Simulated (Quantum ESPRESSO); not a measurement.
Band-structure run of CrPdO2 (part 1 of 2)

System: CrPdO2 (4 atoms in the cell).
Method: Kohn-Sham DFT of a periodic cell, r2SCAN, SG15 PBE 1.2 (Quantum ESPRESSO 7.5).

The structure derives from a Materials Project entry. The run did not end well.

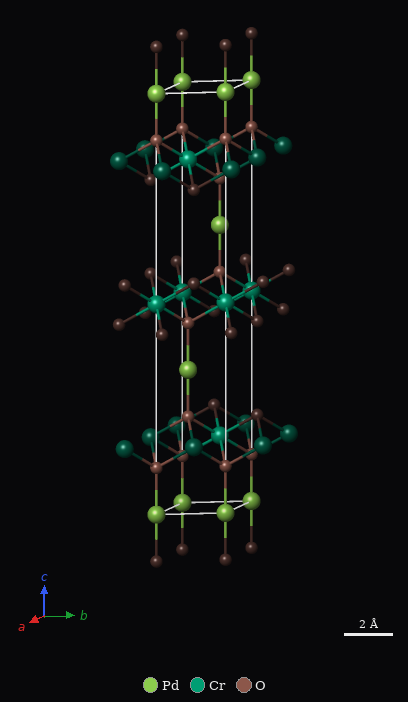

Figure 1. The structure as given in the input (ball-and-stick view of the cell 3 times as large as that of the calculation, set on its symmetry axes, seen slightly off an axis; neighbours outside the cell are drawn fainter). Near neighbours in the crystal (not all of them lie inside the picture): Pd has 2 O at 2.01 Å; Cr has 6 O at 1.97 Å; O has 3 Cr at 1.97 Å and 1 Pd at 2.01 Å.

### Input
```
&CONTROL
  calculation = 'scf'
  prefix = 'pwscf'
  outdir = './tmp'
  pseudo_dir = './pseudo'
  tprnfor = .true.
  disk_io = 'low'
/
&SYSTEM
  ibrav = 0
  celldm(1) = 8
  nat = 4
  ntyp = 3
  ecutwfc = 88
  nbnd = 34
  input_dft = 'r2scan'
  occupations = 'smearing'
  smearing = 'fd'
  degauss = 0.00367493
  nspin = 2
  starting_magnetization(1) = 0
  starting_magnetization(2) = 0.2143
  starting_magnetization(3) = 0
  nosym = .true.
/
&ELECTRONS
  conv_thr = 1d-08
  electron_maxstep = 120
  mixing_beta = 0.3
/
ATOMIC_SPECIES
Pd   106.4200 Pd_ONCV_PBE-1.2.upf
Cr    51.9961 Cr_ONCV_PBE-1.2.upf
O     15.9990 O_ONCV_PBE-1.2.upf
CELL_PARAMETERS alat
  0.3477229035402   0.2007579119502   1.4218766217815
 -0.3477229035402   0.2007579119502   1.4218766217815
  0.0000000000000  -0.4015158239240   1.4218766217815
ATOMIC_POSITIONS crystal
Pd     0.0000000000    0.0000000000    0.0000000000
Cr     0.5000000000    0.5000000000    0.5000000000
O      0.1113259100    0.1113259100    0.1113259100
O      0.8886740900    0.8886740900    0.8886740900
K_POINTS automatic
5 5 5 0 0 0
```

Machine: 2 threads of Arm Neoverse V1, 24 GiB of memory available, shared host.

Command:
```bash
OMP_NUM_THREADS=1 mpirun -n 2 pw.x -nk 2 -in pw.in > pw.out
```

### The program's output
```
This program is part of the open-source Quantum ESPRESSO suite
     for quantum simulation of materials; please cite
         "P. Giannozzi et al., J. Phys.:Condens. Matter 21 395502 (2009);
         "P. Giannozzi et al., J. Phys.:Condens. Matter 29 465901 (2017);
         "P. Giannozzi et al., J. Chem. Phys. 152 154105 (2020);
          URL
     in publications or presentations arising from this work. More details at

     IMPORTANT: XC functional enforced from input :
     Exchange-correlation= R2SCAN
                           (   0   0   0   0   0 497 498)
     Any further DFT definition will be discarded
     Please, verify this is what you really want

     K-points division:     npool     =       2
     Subspace diagonalization in iterative solution of the eigenvalue problem:
     a serial algorithm will be used

     G-vector sticks info
     --------------------
     sticks:   dense  smooth     PW     G-vecs:    dense   smooth      PW
     Sum        1797    1797    555                34063    34063    5851

     Using Slab Decomposition

     bravais-lattice index     =            0
     lattice parameter (alat)  =       8.0000  a.u.
     unit-cell volume          =     304.9222 (a.u.)^3
     number of atoms/cell      =            4
     number of atomic types    =            3
     number of electrons       =        44.00
     number of Kohn-Sham states=           34
     kinetic-energy cutoff     =      88.0000  Ry
     charge density cutoff     =     352.0000  Ry
     scf convergence threshold =      1.0E-08
     mixing beta               =       0.3000
     number of iterations used =            8  plain     mixing
     Exchange-correlation= R2SCAN
                           (   0   0   0   0   0 497 498)

     celldm(1)=   8.000000  celldm(2)=   0.000000  celldm(3)=   0.000000
     celldm(4)=   0.000000  celldm(5)=   0.000000  celldm(6)=   0.000000

     crystal axes: (cart. coord. in units of alat)
               a(1) = (   0.347723   0.200758   1.421877 )
               a(2) = (  -0.347723   0.200758   1.421877 )
               a(3) = (   0.000000  -0.401516   1.421877 )

     reciprocal axes: (cart. coord. in units 2 pi/alat)
               b(1) = (  1.437927  0.830187  0.234432 )
               b(2) = ( -1.437927  0.830187  0.234432 )
               b(3) = (  0.000000 -1.660375  0.234432 )

     PseudoPot. # 1 for Pd read from file:
     Pd_ONCV_PBE-1.2.upf
     Pseudo is Norm-conserving, Zval = 18.0
     Generated using ONCVPSP code by D. R. Hamann
     Using radial grid of  602 points,  6 beta functions with:
                l(1) =   0
                l(2) =   0
                l(3) =   1
                l(4) =   1
                l(5) =   2
                l(6) =   2

     PseudoPot. # 2 for Cr read from file:
     Cr_ONCV_PBE-1.2.upf
     Pseudo is Norm-conserving, Zval = 14.0
     Generated using ONCVPSP code by D. R. Hamann
     Using radial grid of  602 points,  6 beta functions with:
                l(1) =   0
                l(2) =   0
                l(3) =   1
                l(4) =   1
                l(5) =   2
                l(6) =   2

     PseudoPot. # 3 for O  read from file:
     O_ONCV_PBE-1.2.upf
     Pseudo is Norm-conserving, Zval =  6.0
     Generated using ONCVPSP code by D. R. Hamann
     Using radial grid of  602 points,  4 beta functions with:
                l(1) =   0
                l(2) =   0
                l(3) =   1
                l(4) =   1

     atomic species   valence    mass     pseudopotential
     Pd               18.00   106.42000     Pd( 1.00)
     Cr               14.00    51.99610     Cr( 1.00)
     O                 6.00    15.99900     O ( 1.00)

     Starting magnetic structure
     atomic species   magnetization
     Pd              0.000
     Cr              0.214
     O               0.000

     No symmetry found

   Cartesian axes

     site n.     atom                  positions (alat units)
         1        Pd     tau(   1) = (   0.0000000   0.0000000   0.0000000  )
         2        Cr     tau(   2) = (   0.0000000  -0.0000000   2.1328149  )
         3        O      tau(   3) = (  -0.0000000  -0.0000000   0.4748751  )
         4        O      tau(   4) = (  -0.0000000  -0.0000000   3.7907547  )

     number of k points=    63  Fermi-Dirac smearing, width (Ry)=  0.0037
                       cart. coord. in units 2pi/alat
        k(    1) = (   0.0000000   0.0000000   0.0000000), wk =   0.0080000
        k(    2) = (   0.0000000  -0.3320749   0.0468864), wk =   0.0160000
        k(    3) = (   0.0000000  -0.6641498   0.0937728), wk =   0.0160000
        k(    4) = (  -0.2875853   0.1660375   0.0468864), wk =   0.0160000
        k(    5) = (  -0.2875853  -0.1660375   0.0937728), wk =   0.0160000
        k(    6) = (  -0.2875853  -0.4981124   0.1406592), wk =   0.0160000
        k(    7) = (  -0.2875853   0.8301873  -0.0468864), wk =   0.0160000
        k(    8) = (  -0.2875853   0.4981124   0.0000000), wk =   0.0160000
        k(    9) = (  -0.5751706   0.3320749   0.0937728), wk =   0.0160000
        k(   10) = (  -0.5751706   0.0000000   0.1406592), wk =   0.0160000
        k(   11) = (  -0.5751706  -0.3320749   0.1875456), wk =   0.0160000
        k(   12) = (  -0.5751706   0.9962247   0.0000000), wk =   0.0160000
        k(   13) = (  -0.5751706   0.6641498   0.0468864), wk =   0.0160000
        k(   14) = (   0.2875853   0.1660375   0.0468864), wk =   0.0160000
        k(   15) = (   0.2875853  -0.1660375   0.0937728), wk =   0.0160000
        k(   16) = (   0.2875853  -0.4981124   0.1406592), wk =   0.0160000
        k(   17) = (   0.2875853   0.8301873  -0.0468864), wk =   0.0160000
        k(   18) = (   0.2875853   0.4981124   0.0000000), wk =   0.0160000
        k(   19) = (   0.0000000   0.3320749   0.0937728), wk =   0.0160000
        k(   20) = (   0.0000000   0.0000000   0.1406592), wk =   0.0160000
        k(   21) = (   0.0000000  -0.3320749   0.1875456), wk =   0.0160000
        k(   22) = (   0.0000000   0.9962247   0.0000000), wk =   0.0160000
        k(   23) = (   0.0000000   0.6641498   0.0468864), wk =   0.0160000
        k(   24) = (  -0.2875853   0.4981124   0.1406592), wk =   0.0160000
        k(   25) = (  -0.2875853   0.1660375   0.1875456), wk =   0.0160000
        k(   26) = (  -0.2875853  -0.1660375   0.2344320), wk =   0.0160000
        k(   27) = (  -0.2875853   1.1622622   0.0468864), wk =   0.0160000
        k(   28) = (  -0.2875853   0.8301873   0.0937728), wk =   0.0160000
        k(   29) = (   0.8627559  -0.1660375  -0.0468864), wk =   0.0160000
        k(   30) = (   0.8627559  -0.4981124  -0.0000000), wk =   0.0160000
        k(   31) = (   0.8627559  -0.8301873   0.0468864), wk =   0.0160000
        k(   32) = (   0.8627559   0.4981124  -0.1406592), wk =   0.0160000
        k(   33) = (   0.8627559   0.1660375  -0.0937728), wk =   0.0160000
        k(   34) = (   0.5751706   0.0000000   0.0000000), wk =   0.0160000
        k(   35) = (   0.5751706  -0.3320749   0.0468864), wk =   0.0160000
        k(   36) = (   0.5751706  -0.6641498   0.0937728), wk =   0.0160000
        k(   37) = (   0.5751706   0.6641498  -0.0937728), wk =   0.0160000
        k(   38) = (   0.5751706   0.3320749  -0.0468864), wk =   0.0160000
        k(   39) = (   0.5751706   0.3320749   0.0937728), wk =   0.0160000
        k(   40) = (   0.5751706   0.0000000   0.1406592), wk =   0.0160000
        k(   41) = (   0.5751706  -0.3320749   0.1875456), wk =   0.0160000
        k(   42) = (   0.5751706   0.9962247   0.0000000), wk =   0.0160000
        k(   43) = (   0.5751706   0.6641498   0.0468864), wk =   0.0160000
        k(   44) = (   0.2875853   0.4981124   0.1406592), wk =   0.0160000
        k(   45) = (   0.2875853   0.1660375   0.1875456), wk =   0.0160000
        k(   46) = (   0.2875853  -0.1660375   0.2344320), wk =   0.0160000
        k(   47) = (   0.2875853   1.1622622   0.0468864), wk =   0.0160000
        k(   48) = (   0.2875853   0.8301873   0.0937728), wk =   0.0160000
        k(   49) = (   0.0000000   0.6641498   0.1875456), wk =   0.0160000
        k(   50) = (   0.0000000   0.3320749   0.2344320), wk =   0.0160000
        k(   51) = (   0.0000000   0.0000000   0.2813184), wk =   0.0160000
        k(   52) = (   0.0000000   1.3282997   0.0937728), wk =   0.0160000
        k(   53) = (   0.0000000   0.9962247   0.1406592), wk =   0.0160000
        k(   54) = (   1.1503413  -0.0000000   0.0000000), wk =   0.0160000
        k(   55) = (   1.1503413  -0.3320749   0.0468864), wk =   0.0160000
        k(   56) = (   1.1503413  -0.6641498   0.0937728), wk =   0.0160000
        k(   57) = (   1.1503413   0.6641498  -0.0937728), wk =   0.0160000
        k(   58) = (   1.1503413   0.3320749  -0.0468864), wk =   0.0160000
        k(   59) = (   0.8627559   0.1660375   0.0468864), wk =   0.0160000
        k(   60) = (   0.8627559  -0.1660375   0.0937728), wk =   0.0160000
        k(   61) = (   0.8627559  -0.4981124   0.1406592), wk =   0.0160000
        k(   62) = (   0.8627559   0.8301873  -0.0468864), wk =   0.0160000
        k(   63) = (   0.8627559   0.4981124   0.0000000), wk =   0.0160000

     Dense  grid:    34063 G-vectors     FFT dimensions: (  72,  72,  72)

     WARNING: libxc functional with ID  497 depends
      on external parameters: check the user_guide of
      QE if you need to modify them or to check their
      default values.

     WARNING: libxc functional with ID  498 depends
      on external parameters: check the user_guide of
      QE if you need to modify them or to check their
      default values.
     Generating pointlists ...
     new r_m :   0.1959 (alat units)  1.5671 (a.u.) for type    1
     new r_m :   0.1921 (alat units)  1.5370 (a.u.) for type    2
     new r_m :   0.1921 (alat units)  1.5370 (a.u.) for type    3

     Initial potential from superposition of free atoms

     starting charge      43.8858, renormalised to      44.0000
     Starting wfcs are random

     Self-consistent Calculation

     iteration #  1     ecut=    88.00 Ry     beta= 0.30
     Davidson diagonalization with overlap
     ethr =  1.00E-02,  avg # of iterations =  9.5

     total energy              =    -484.41241201 Ry
     estimated scf accuracy    <      20.49935688 Ry

     total magnetization       =     2.00 Bohr mag/cell
     absolute magnetization    =     2.34 Bohr mag/cell

     iteration #  2     ecut=    88.00 Ry     beta= 0.30
     Davidson diagonalization with overlap
     ethr =  1.00E-02,  avg # of iterations =  1.1

     total energy              =    -481.41091568 Ry
     estimated scf accuracy    <      50.00363459 Ry
```

Cost: the r2SCAN band structure behind this (4 atoms in its input) was stopped at its time limit after 80 min of wall time on 2 MPI ranks of Arm Neoverse V1. The machine was shared, so the time is rough.
